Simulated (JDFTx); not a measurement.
**Geometry relaxation of BaF$_{2}$ (part 3 of 3)**

The same run, continued: BaF$_{2}$ (P6₃/mmc, 6 atoms in the cell); Kohn-Sham DFT of a periodic cell, LDA, PseudoDojo-SR-LDA-0.4.1-standard, no spin polarisation (JDFTx 1.7.0 (patched build)); cutoff 1142.88 eV, 5×5×3 k-mesh, fermi-dirac of 0.05 eV. The structure derives from a Materials Project entry.

Geometry of the input (Å; fractional positions):
```
4.4554  0.0000  0.0000
-2.2277  3.8585  0.0000
0.0000  0.0000  6.2167
Ba 0.6667  0.3333  0.7500
Ba 0.3333  0.6667  0.2500
F  0.3333  0.6667  0.7500
F  0.6667  0.3333  0.2500
F  0.0000  0.0000  0.0000
F  0.0000  0.0000  0.5000
```

## What the program printed, continued
```
-------- Electronic minimization -----------
Will mix electronic density at each iteration.
	FillingsUpdate:  mu: +0.300000000  nElectrons: 48.000000
	FillingsUpdate:  mu: +0.300000000  nElectrons: 48.000000
SCF: Cycle:  0   F: -148.253631327551375   dF: -2.167e-06   |Residual|: 1.249e-03   |deigs|: 3.954e-06
	FillingsUpdate:  mu: +0.300000000  nElectrons: 48.000000
SCF: Cycle:  1   F: -148.253632647942311   dF: -1.320e-06   |Residual|: 1.471e-04   |deigs|: 1.493e-04
	FillingsUpdate:  mu: +0.300000000  nElectrons: 48.000000
[... 2 further cycles ...]
SCF: Cycle:  4   F: -148.253632708191276   dF: -8.273e-10   |Residual|: 1.451e-05   |deigs|: 3.366e-06
	FillingsUpdate:  mu: +0.300000000  nElectrons: 48.000000
SCF: Cycle:  5   F: -148.253632708361607   dF: -1.703e-10   |Residual|: 2.015e-05   |deigs|: 3.926e-06
SCF: Converged (|Delta E|<1.000000e-09 for 2 iters).

Setting wave functions to eigenvectors of Hamiltonian
LatticeMinimize: 	Wolfe criterion not satisfied: alpha: 1  (E-E0)/|gdotd0|: 0.665499  gdotd/gdotd0: -2.50356 (taking cubic step)

-------- Electronic minimization -----------
Will mix electronic density at each iteration.
	FillingsUpdate:  mu: +0.300000000  nElectrons: 48.000000
	FillingsUpdate:  mu: +0.300000000  nElectrons: 48.000000
SCF: Cycle:  0   F: -148.253633341747218   dF: -1.055e-06   |Residual|: 7.979e-04   |deigs|: 1.933e-06
	FillingsUpdate:  mu: +0.300000000  nElectrons: 48.000000
SCF: Cycle:  1   F: -148.253633892224741   dF: -5.505e-07   |Residual|: 1.199e-04   |deigs|: 9.550e-05
	FillingsUpdate:  mu: +0.300000000  nElectrons: 48.000000
[... 2 further cycles ...]
SCF: Cycle:  4   F: -148.253633923369307   dF: -2.844e-10   |Residual|: 1.705e-05   |deigs|: 2.001e-06
	FillingsUpdate:  mu: +0.300000000  nElectrons: 48.000000
SCF: Cycle:  5   F: -148.253633923563484   dF: -1.942e-10   |Residual|: 1.495e-05   |deigs|: 3.598e-06
SCF: Converged (|Delta E|<1.000000e-09 for 2 iters).

Setting wave functions to eigenvectors of Hamiltonian
# Lattice vectors:
R =
[       8.1719     -4.08595            0  ]
[            0      7.07707            0  ]
[            0            0      10.9347  ]
unit cell volume = 632.388

# Strain tensor in Cartesian coordinates:
[   -0.0294045            0            0  ]
[            0   -0.0294045            0  ]
[            0            0    -0.069213  ]

# Stress tensor in Cartesian coordinates [Eh/a0^3]:
[  1.28801e-07            0            0  ]
[            0  1.28801e-07            0  ]
[            0            0 -2.16358e-07  ]

# Ionic positions in cartesian coordinates:
ion Ba   4.085948816484763   2.359023649109289   8.201027533190892 1
ion Ba  -0.000000000000000   4.718047298250931   2.733675844396964 1
ion F  -0.000000000000000   4.718047298250931   8.201027533190892 1
ion F   4.085948816484763   2.359023649109289   2.733675844396964 1
ion F  -0.000000000000000  -0.000000000032353   0.000000000000001 1
ion F  -0.000000000000000  -0.000000000032353   5.467351688793928 1

# Forces in Cartesian coordinates:
force Ba   0.000000000000000   0.000000000000000  -0.000000000000000 1
force Ba  -0.000000000000000   0.000000000000000  -0.000000000000000 1
force F   0.000000000000000   0.000000000000000   0.000000000000000 1
force F  -0.000000000000000   0.000000000000000  -0.000000000000000 1
force F  -0.000000000000000  -0.000000000000000   0.000000000000000 1
force F   0.000000000000000   0.000000000000000   0.000000000000000 1

# Energy components:
   Eewald =     -118.7844471196045362
       EH =       33.3850227968369353
     Eloc =     -108.6083589860071470
      Enl =       -3.8121584706962142
      Exc =      -35.1511296298313596
 Exc_core =        6.8947493999716523
       KE =       77.8226880857671546
-------------------------------------
     Etot =     -148.2536339235634841
       TS =        0.0000000000000000
-------------------------------------
        F =     -148.2536339235634841

LatticeMinimize: Iter:   7  F: -148.253633923563484  |grad|_K:  1.994e-05  alpha:  3.174e-01  linmin: -5.568e-01

#--- Lowdin population analysis ---
# oxidation-state Ba +1.768 +1.768
# oxidation-state F -0.767 -0.767 -0.762 -0.762

-------- Electronic minimization -----------
Will mix electronic density at each iteration.
	FillingsUpdate:  mu: +0.300000000  nElectrons: 48.000000
	FillingsUpdate:  mu: +0.300000000  nElectrons: 48.000000
SCF: Cycle:  0   F: -148.253633927859141   dF: -3.035e-09   |Residual|: 9.355e-06   |deigs|: 7.246e-07
	FillingsUpdate:  mu: +0.300000000  nElectrons: 48.000000
SCF: Cycle:  1   F: -148.253633928597310   dF: -7.382e-10   |Residual|: 8.538e-06   |deigs|: 1.221e-06
	FillingsUpdate:  mu: +0.300000000  nElectrons: 48.000000
SCF: Cycle:  2   F: -148.253633928697241   dF: -9.993e-11   |Residual|: 3.562e-06   |deigs|: 8.483e-07
SCF: Converged (|Delta E|<1.000000e-09 for 2 iters).

Setting wave functions to eigenvectors of Hamiltonian
# Lattice vectors:
R =
[      8.17177     -4.08588            0  ]
[            0      7.07696            0  ]
[            0            0       10.935  ]
unit cell volume = 632.386

# Strain tensor in Cartesian coordinates:
[   -0.0294199            0            0  ]
[            0   -0.0294199            0  ]
[            0            0   -0.0691857  ]

# Stress tensor in Cartesian coordinates [Eh/a0^3]:
[ -1.60349e-07            0            0  ]
[            0 -1.60349e-07            0  ]
[            0            0 -3.73506e-07  ]

# Ionic positions in cartesian coordinates:
ion Ba   4.085883826690056   2.358986127233818   8.201268063022031 1
ion Ba  -0.000000000000000   4.717972254499988   2.733756021007343 1
ion F  -0.000000000000000   4.717972254499988   8.201268063022031 1
ion F   4.085883826690056   2.358986127233818   2.733756021007343 1
ion F  -0.000000000000000  -0.000000000032353   0.000000000000001 1
ion F  -0.000000000000000  -0.000000000032353   5.467512042014687 1

# Forces in Cartesian coordinates:
force Ba  -0.000000000000000  -0.000000000000000  -0.000000000000000 1
force Ba   0.000000000000000  -0.000000000000000   0.000000000000000 1
force F   0.000000000000000   0.000000000000000  -0.000000000000000 1
force F  -0.000000000000000  -0.000000000000000  -0.000000000000000 1
force F  -0.000000000000000   0.000000000000000   0.000000000000000 1
force F   0.000000000000000   0.000000000000000  -0.000000000000000 1

# Energy components:
   Eewald =     -118.7843307364144749
       EH =       33.3850690102223666
     Eloc =     -108.6084880643475969
      Enl =       -3.8121272622225755
      Exc =      -35.1511242760327391
 Exc_core =        6.8947494000543745
       KE =       77.8226180000434482
-------------------------------------
     Etot =     -148.2536339286972407
       TS =        0.0000000000000000
-------------------------------------
        F =     -148.2536339286972407

LatticeMinimize: Iter:   8  F: -148.253633928697241  |grad|_K:  3.081e-05  alpha:  1.000e+00  linmin: -3.624e-01
LatticeMinimize: Converged (|Delta F|<1.000000e-06 for 2 iters).

#--- Lowdin population analysis ---
# oxidation-state Ba +1.768 +1.768
# oxidation-state F -0.767 -0.767 -0.762 -0.762

Dumping 'run.eigStats' ...
	eMin: -0.649313 at state 0 ( [ +0.000000 +0.000000 +0.000000 ] spin 0 )
	HOMO: +0.237275 at state 0 ( [ +0.000000 +0.000000 +0.000000 ] spin 0 )
	mu  : +0.300000
	LUMO: +0.459937 at state 8 ( [ +0.200000 +0.400000 +0.000000 ] spin 0 )
	eMax: +0.645877 at state 5 ( [ +0.000000 +0.400000 +0.333333 ] spin 0 )
	HOMO-LUMO gap: +0.222662
	Optical gap  : +0.229172 at state 8 ( [ +0.200000 +0.400000 +0.000000 ] spin 0 )
Done!
```

## Trajectory as extended XYZ (Å, eV, eV/Å), 9 frames, from step=0 to step=8
```
6
Lattice="4.4554 0.0000 0.0000 -2.2277 3.8585 0.0000 0.0000 0.0000 6.2167" Properties=species:S:1:pos:R:3:forces:R:3 step=0 energy=-4033.86608
Ba    2.2277    1.2862    4.6625    0.0000   0.0000   0.0000
Ba    0.0000    2.5723    1.5542    0.0000   0.0000   0.0000
F     0.0000    2.5723    4.6625    0.0000   0.0000   0.0000
F     2.2277    1.2862    1.5542    0.0000   0.0000   0.0000
F     0.0000    0.0000    0.0000    0.0000   0.0000   0.0000
F     0.0000    0.0000    3.1083    0.0000   0.0000   0.0000
6
Lattice="4.4224 0.0000 0.0000 -2.2112 3.8299 0.0000 0.0000 0.0000 6.1841" Properties=species:S:1:pos:R:3:forces:R:3 step=1 energy=-4033.95847
Ba    2.2112    1.2766    4.6380    0.0000   0.0000   0.0000
Ba    0.0000    2.5533    1.5460    0.0000   0.0000   0.0000
F     0.0000    2.5533    4.6380    0.0000   0.0000   0.0000
F     2.2112    1.2766    1.5460    0.0000   0.0000   0.0000
F     0.0000    0.0000    0.0000    0.0000   0.0000   0.0000
F     0.0000    0.0000    3.0920    0.0000   0.0000   0.0000
6
Lattice="4.2632 0.0000 0.0000 -2.1316 3.6921 0.0000 0.0000 0.0000 6.0115" Properties=species:S:1:pos:R:3:forces:R:3 step=2 energy=-4034.14984
Ba    2.1316    1.2307    4.5086    0.0000   0.0000   0.0000
Ba    0.0000    2.4614    1.5029    0.0000   0.0000   0.0000
F     0.0000    2.4614    4.5086    0.0000   0.0000   0.0000
F     2.1316    1.2307    1.5029    0.0000   0.0000   0.0000
F     0.0000    0.0000    0.0000    0.0000   0.0000   0.0000
F     0.0000    0.0000    3.0058    0.0000   0.0000   0.0000
6
Lattice="4.2987 0.0000 0.0000 -2.1493 3.7228 0.0000 0.0000 0.0000 5.9722" Properties=species:S:1:pos:R:3:forces:R:3 step=3 energy=-4034.16792
Ba    2.1493    1.2409    4.4792    0.0000   0.0000   0.0000
Ba    0.0000    2.4818    1.4931    0.0000   0.0000   0.0000
F     0.0000    2.4818    4.4792    0.0000   0.0000   0.0000
F     2.1493    1.2409    1.4931    0.0000   0.0000   0.0000
F     0.0000    0.0000    0.0000    0.0000   0.0000   0.0000
F     0.0000    0.0000    2.9861    0.0000   0.0000   0.0000
6
Lattice="4.3023 0.0000 0.0000 -2.1511 3.7259 0.0000 0.0000 0.0000 5.9264" Properties=species:S:1:pos:R:3:forces:R:3 step=4 energy=-4034.17568
Ba    2.1511    1.2420    4.4448    0.0000   0.0000   0.0000
Ba    0.0000    2.4839    1.4816    0.0000   0.0000   0.0000
F     0.0000    2.4839    4.4448    0.0000   0.0000   0.0000
F     2.1511    1.2420    1.4816    0.0000   0.0000   0.0000
F     0.0000    0.0000    0.0000    0.0000   0.0000   0.0000
F     0.0000    0.0000    2.9632    0.0000   0.0000   0.0000
6
Lattice="4.3211 0.0000 0.0000 -2.1606 3.7422 0.0000 0.0000 0.0000 5.8045" Properties=species:S:1:pos:R:3:forces:R:3 step=5 energy=-4034.18670
Ba    2.1606    1.2474    4.3534    0.0000   0.0000   0.0000
Ba    0.0000    2.4948    1.4511    0.0000   0.0000   0.0000
F     0.0000    2.4948    4.3534    0.0000   0.0000   0.0000
F     2.1606    1.2474    1.4511    0.0000   0.0000   0.0000
F     0.0000    0.0000    0.0000    0.0000   0.0000   0.0000
F     0.0000    0.0000    2.9022    0.0000   0.0000   0.0000
6
Lattice="4.3253 0.0000 0.0000 -2.1626 3.7458 0.0000 0.0000 0.0000 5.7866" Properties=species:S:1:pos:R:3:forces:R:3 step=6 energy=-4034.18689
Ba    2.1626    1.2486    4.3399    0.0000   0.0000   0.0000
Ba    0.0000    2.4972    1.4466    0.0000   0.0000   0.0000
F     0.0000    2.4972    4.3399    0.0000   0.0000   0.0000
F     2.1626    1.2486    1.4466    0.0000   0.0000   0.0000
F     0.0000    0.0000    0.0000    0.0000   0.0000   0.0000
F     0.0000    0.0000    2.8933    0.0000   0.0000   0.0000
6
Lattice="4.3244 0.0000 0.0000 -2.1622 3.7450 0.0000 0.0000 0.0000 5.7864" Properties=species:S:1:pos:R:3:forces:R:3 step=7 energy=-4034.18690
Ba    2.1622    1.2483    4.3398    0.0000   0.0000   0.0000
Ba    0.0000    2.4967    1.4466    0.0000   0.0000   0.0000
F     0.0000    2.4967    4.3398    0.0000   0.0000   0.0000
F     2.1622    1.2483    1.4466    0.0000   0.0000   0.0000
F     0.0000    0.0000    0.0000    0.0000   0.0000   0.0000
F     0.0000    0.0000    2.8932    0.0000   0.0000   0.0000
6
Lattice="4.3243 0.0000 0.0000 -2.1622 3.7450 0.0000 0.0000 0.0000 5.7866" Properties=species:S:1:pos:R:3:forces:R:3 step=8 energy=-4034.18690
Ba    2.1622    1.2483    4.3399    0.0000   0.0000   0.0000
Ba    0.0000    2.4966    1.4466    0.0000   0.0000   0.0000
F     0.0000    2.4966    4.3399    0.0000   0.0000   0.0000
F     2.1622    1.2483    1.4466    0.0000   0.0000   0.0000
F     0.0000    0.0000    0.0000    0.0000   0.0000   0.0000
F     0.0000    0.0000    2.8933    0.0000   0.0000   0.0000
```

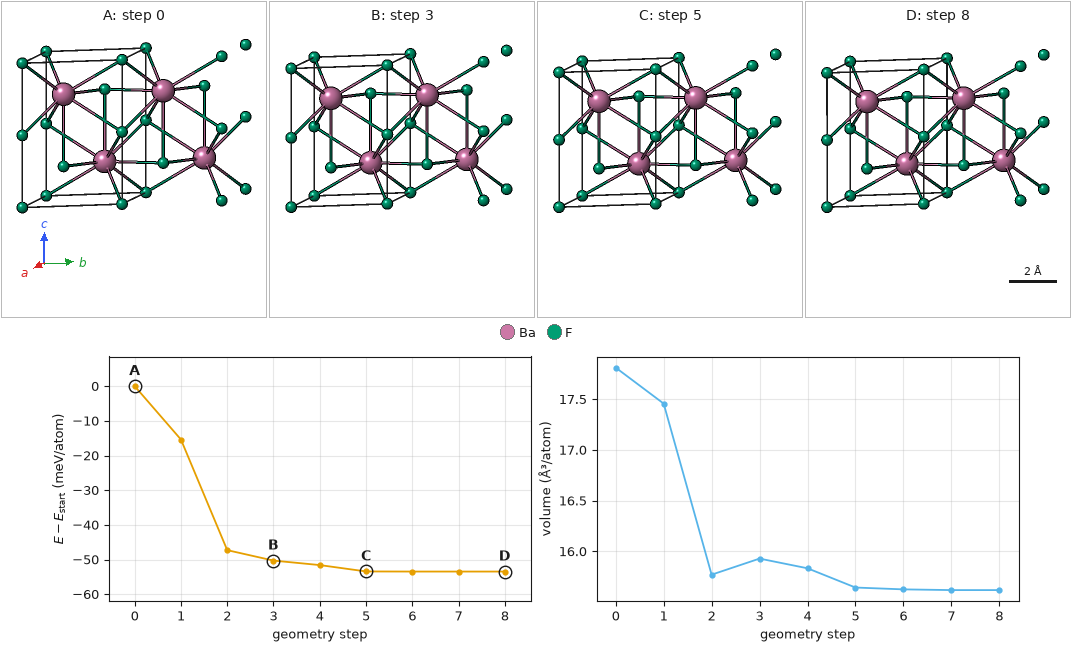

Figure 1. Frames of the relaxation (ball-and-stick view of the cell of the calculation, repeated 1 × 2 × 1, seen slightly off an axis) above the curves, on which the letters mark them (steps are counted from 0).

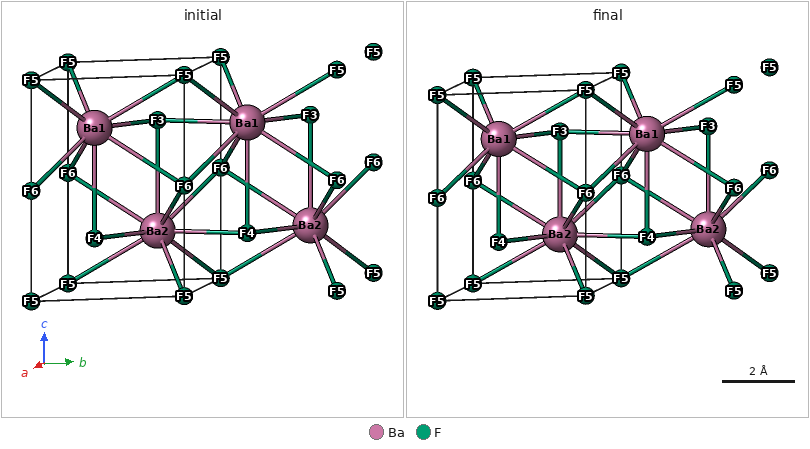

Figure 2. Before (left) and after (right) the relaxation, at one scale (ball-and-stick view of the cell of the calculation, repeated 1 × 2 × 1, seen slightly off an axis). Over 8 geometry steps the energy falls by 53.5 meV per atom. All forces vanish by symmetry, so only the cell relaxes. No atom moves by more than 0.005 Å relative to the cell. Cell: a = b 4.455 → 4.324 Å (−2.9 %), c 6.217 → 5.787 Å (−6.9 %). Volume −12.3 %. Among the contacts that change: Ba1–F4 3.108 → 2.893 Å, Ba1–F5 3.005 → 2.885 Å, Ba1–F3 2.572 → 2.497 Å. The space group stays P6_3/mmc (No. 194). (Atoms are counted from 1 in the order of the input.)

Run time: the LDA cell relaxation behind this (6 atoms in its input) took 6.3 min (wall time) on 2 threads of Arm Neoverse V2. Command: `jdftx -c 2 -i BaF2.in -o BaF2.out`. The host was shared, so the time is rough.
